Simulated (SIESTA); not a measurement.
**A series of single points on Ti**

System: Ti (Im-3m, 1 atom in the cell).
Method: Kohn-Sham DFT of a periodic cell, PBE, PseudoDojo 0.4 standard NC, numerical atomic orbitals, no spin polarisation (SIESTA 5.4.2).

The 7 runs differ only in the geometry, by an even scaling of the cell at fixed fractional positions. The structure derives from an entry of the Crystallography Open Database.

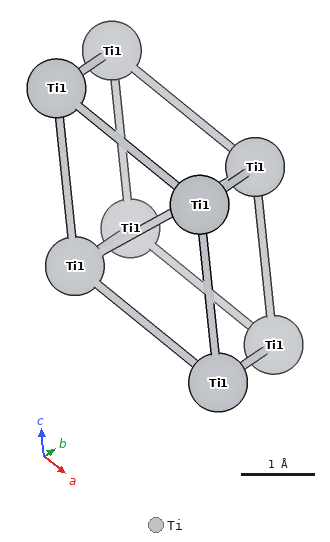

Figure 1. The structure of run 4 (ball-and-stick view of the cell of the calculation, seen slightly off an axis; atoms are numbered from 1 in the order of the input).

### Input of run 4
```
SystemName                      Titanium
SystemLabel                     Ti
NumberOfSpecies                 1
NumberOfAtoms                   1
%block ChemicalSpeciesLabel
  1  22 Ti
%endblock ChemicalSpeciesLabel

LatticeConstant                 1.0 Ang
%block LatticeVectors
    -1.6410000000     1.6410000000     1.6410000000
     1.6410000000    -1.6410000000     1.6410000000
     1.6410000000     1.6410000000    -1.6410000000
%endblock LatticeVectors
AtomicCoordinatesFormat         Fractional
%block AtomicCoordinatesAndAtomicSpecies
     0.0000000000     0.0000000000     0.0000000000  1  Ti
%endblock AtomicCoordinatesAndAtomicSpecies

%block kgrid.MonkhorstPack
   11   0   0  0.0
    0  11   0  0.0
    0   0  11  0.0
%endblock kgrid.MonkhorstPack
XC.Functional                   GGA
XC.Authors                      PBE
PAO.BasisSize                   DZP
PAO.EnergyShift                 0.002 Ry
Mesh.Cutoff                     800 Ry
OccupationFunction              FD
ElectronicTemperature           0.05 eV
MaxSCFIterations                120
SCF.MustConverge                false
SCF.Mixer.Method                Pulay
SCF.Mixer.Weight                0.25
SCF.Mixer.History               8
SCF.DM.Tolerance                5.0e-05
SCF.H.Tolerance                 1.0e-03 eV
WriteForces                     true
Charge.Mulliken                 end
Charge.Hirshfeld                end
Charge.Voronoi                  end
SaveRho                         true
SaveElectrostaticPotential      true
```

Command:
```bash
siesta Ti.fdf > Ti.out 2>&1
```

Run 3 has the same physical settings and fractional positions; its lattice vectors (Å) are:
```
  -1.629986    1.629986    1.629986
   1.629986   -1.629986    1.629986
   1.629986    1.629986   -1.629986
```

### Results, with one run withheld

| run | volume per atom (Å³) | free energy per atom, from the lowest run given (meV) | pressure (GPa) |
| --- | --- | --- | --- |
| 1 | 16.616 | 7.19 | 4.51 |
| 2 | 16.969 | 0.00 | 2.00 |
| 3 | 17.323 | ? | ? |
| 4 | 17.676 | 1.18 | −2.39 |
| 5 | 18.030 | 8.56 | −4.25 |
| 6 | 18.383 | 19.96 | −6.06 |
| 7 | 18.737 | 35.14 | −7.67 |

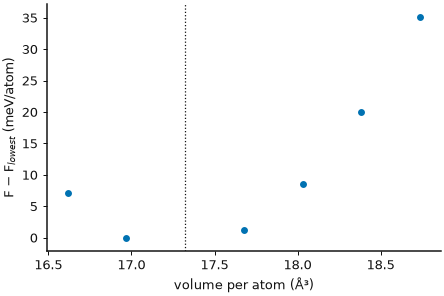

Figure 2. Free energy per atom of the runs given; the dotted line marks run 3.

Fit the runs given and predict run 3.

A cubic polynomial in V^(−2/3) (the Birch–Murnaghan form), fitted to the 6 runs given, misses them by at most 0.03 meV per atom. With x = V^(−2/3) − 0.14719 Å⁻², it reads F = 1.651 − 2892.1 x + 5.9517e+05 x² − 1.0047e+06 x³ (meV per atom). At run 3 it gives −1.83 meV per atom, and the run itself gives −1.80. The slope of the fit gives a pressure −dF/dV of −0.29 GPa there, and the run prints −0.30 GPa. The fit has its minimum at 17.276 Å³ per atom, where V d²F/dV² gives 108 GPa: the bulk modulus at this level, since symmetry fixes the shape and the positions.

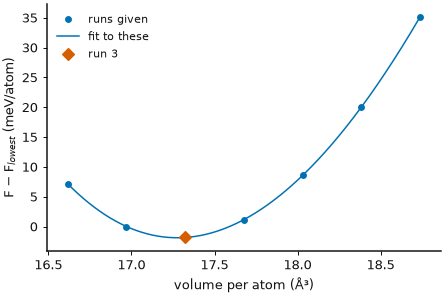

Figure 3. The fit and the withheld run.

### Some lines of the output (run 3)
```
[...]
outcell: Cell volume (Ang**3)        :     17.3225
stepf: Fermi-Dirac step function
siesta: Etot    =     -1614.439874
siesta: FreeEng =     -1614.460299
        iscf     Eharris(eV)        E_KS(eV)     FreeEng(eV)     dDmax    Ef(eV) dHmax(eV)
siesta: E_KS(eV) =            -1614.8501
siesta: E_KS - E_eggbox =     -1614.8501
siesta: Etot    =     -1614.850081
siesta: FreeEng =     -1614.871785
siesta:         Fermi =      -7.663227
siesta: Cell volume =         17.322549 Ang**3
    Orbital volume contribution        =           1.715288 eV
```

Notes: With a small basis of atomic orbitals these values can differ much from converged plane-wave results.

Run times: 7 timed runs behind this (PBE single point) needed 31 to 42 s of wall time each (median 33 s), on one thread of Arm Neoverse V2. Launch command of the longest: `siesta < Ti.fdf > Ti.out 2>&1`. The hosts were shared, so the times are rough.
